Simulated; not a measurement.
Input structure:

```
Al C
1.0
    -6.06243   -6.06243    0.00000
    -6.06243    0.00000   -6.06243
     0.00000   -6.06243   -6.06243
Al C
27 1
Direct
  0.83349 0.83336 0.83352
  0.49974 0.83339 0.83354
  0.17111 0.82891 0.82903
  0.83350 0.49966 0.83352
  0.50006 0.49995 0.83511
  0.16508 0.49995 0.83510
  0.82898 0.17103 0.82899
  0.50006 0.16494 0.83510
  0.17109 0.17099 0.82904
  0.83352 0.83339 0.49975
  0.50007 0.83497 0.50009
  0.16508 0.83495 0.50008
  0.83509 0.49996 0.50008
  0.50010 0.49995 0.50013
  0.16510 0.49996 0.50010
  0.83508 0.16494 0.50008
  0.50009 0.16497 0.50011
  0.16666 0.16654 0.50036
  0.82902 0.82891 0.17112
  0.50006 0.83495 0.16511
  0.17106 0.82896 0.17107
  0.83508 0.49994 0.16510
  0.50008 0.49996 0.16513
  0.16664 0.50028 0.16666
  0.82903 0.17099 0.17110
  0.50035 0.16654 0.16668
  0.16663 0.16651 0.16664
  0.00000 0.00000 0.00000
```

Give a crystallographic description of this input.

Answer. The formula is Al₂₇C. In the cell are 27 Al, 1 C, which makes 1 formula unit. C bonds to six Al in an octahedral arrangement at 2.07 Å. The bonds build a three-dimensional framework.

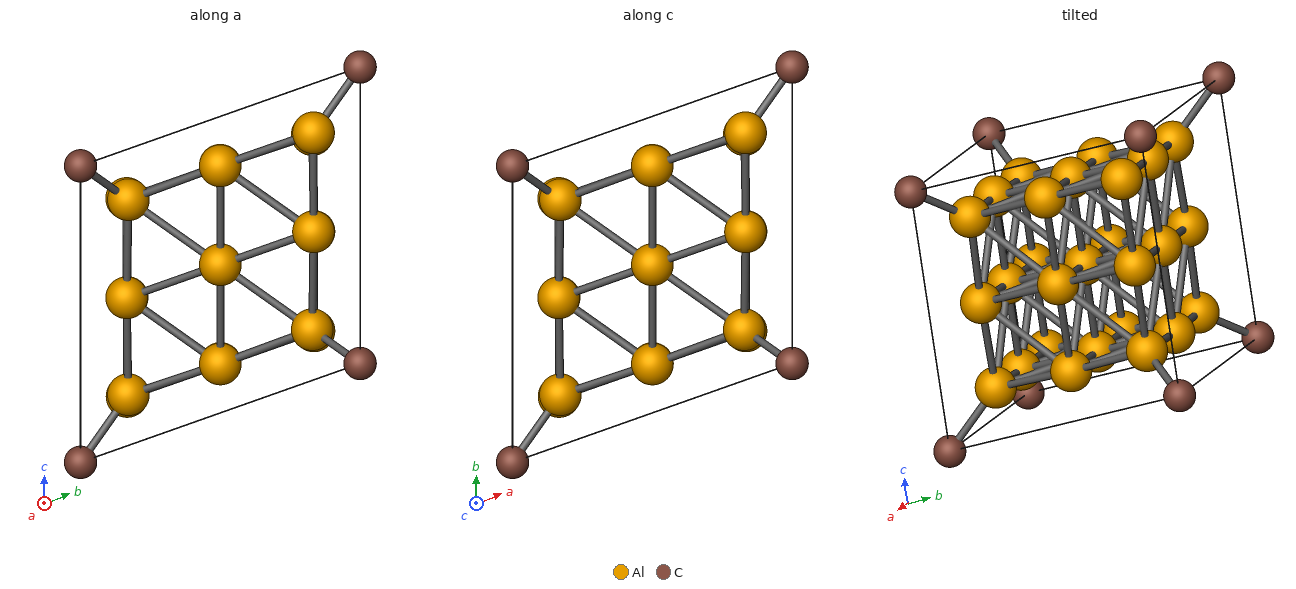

The crystal in a ball-and-stick representation, seen along the a axis, along the c axis and slightly off an axis. Lines trace the edges of the simulation cell.

Its origin is a structure listed in the Materials Project, repeated into a supercell with a point defect put in. Later steps of the study changed the cell or its atoms. It was run through an electronic-structure code as a DFT input.

Cost: a run of the PBE path search behind this (28 atoms in its input) needed 7.1 min on 4 threads of Arm Neoverse V1, with a peak memory of 2.3 GiB. Command: `dft run input.yaml --threads 4 --pin off --max-ram 8192MiB --backend cpu --events-out ev --progress --plain --runs-dir out`. The host was shared, so the time is rough. The program was a development build.
